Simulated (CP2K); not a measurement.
System: CdO, space group P6_3mc (No. 186).

Starting cell:
```
Cd O
1.0
     3.64389    0.00000    0.00000
    -1.82195    3.15571    0.00000
     0.00000    0.00000    5.72849
Cd O
2 2
Cartesian
  0.0000 2.1038 5.7208
  1.8219 1.0519 2.8566
  0.0000 2.1038 2.2126
  1.8219 1.0519 5.0768
```

Calculation (CP2K 2026.2): DFT in Gaussian orbitals with a plane-wave density, no spin polarisation; energies at scaled volumes of the given cell, shape and fractions fixed, counted from the fit's minimum, third-order Birch-Murnaghan fit. Level: PBE.

k mesh 8×8×5; occupations Fermi–Dirac; smearing width 0.05 eV; potentials GTH PBE with UZH TZVP basis; density cutoff 8163 eV; program settings ngrids 5, basis sets Cd TZVP-MOLOPT-PBE-GTH-q12, basis sets O TZVP-MOLOPT-PBE-GTH-q6, cutoff ry 600 Ry, rel cutoff ry 60 Ry.

Predict the energy and pressure against volume. The volume takes the values 15.48, 15.81, 16.14, 16.47, 16.80, 17.13, 17.46 Å³/atom.

A third-order Birch–Murnaghan fit gives V0 = 17.12 Å³/atom, B0 = 90.6 GPa and B′ = 5.1. The energy is 54.43 meV/atom at volume 15.48 Å³/atom and 1.80 meV/atom at 17.46 Å³/atom; the lowest computed point is at volume 17.13 Å³/atom (0.00 meV/atom), and no other minimum shows. The pressure falls from 11.73 GPa at volume 15.48 Å³/atom to −1.70 GPa at 17.46 Å³/atom, and changes sign near 17.12 Å³/atom.

```tsv
volume (Å³/atom)	energy (meV/atom)	pressure (GPa)
15.48	54.43	11.73
15.81	33.34	8.84
16.14	17.88	6.25
16.47	7.47	3.93
16.80	1.84	1.84
17.13	0.00	-0.02
17.46	1.80	-1.70
```

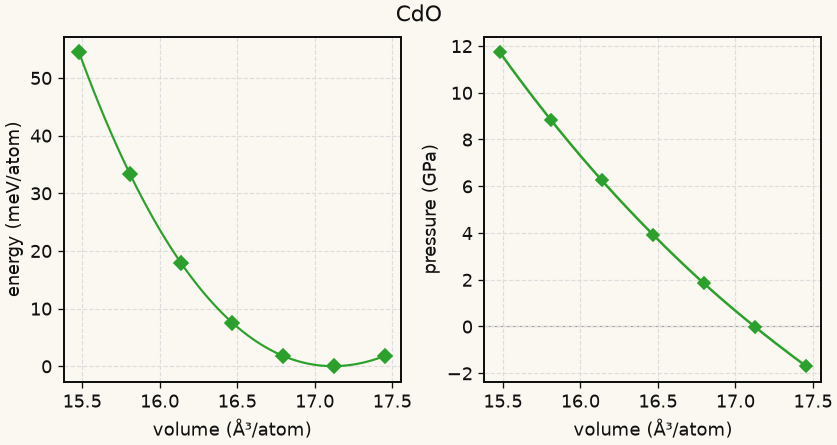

Note: shape and atomic fractions are frozen while scaling, which makes layered, chain and framework solids too stiff.

Timing: the PBE equation of state behind this (4 atoms in its input) took 3.4 min (wall time) on 2 threads of Arm Neoverse V1. The host was shared with other jobs.
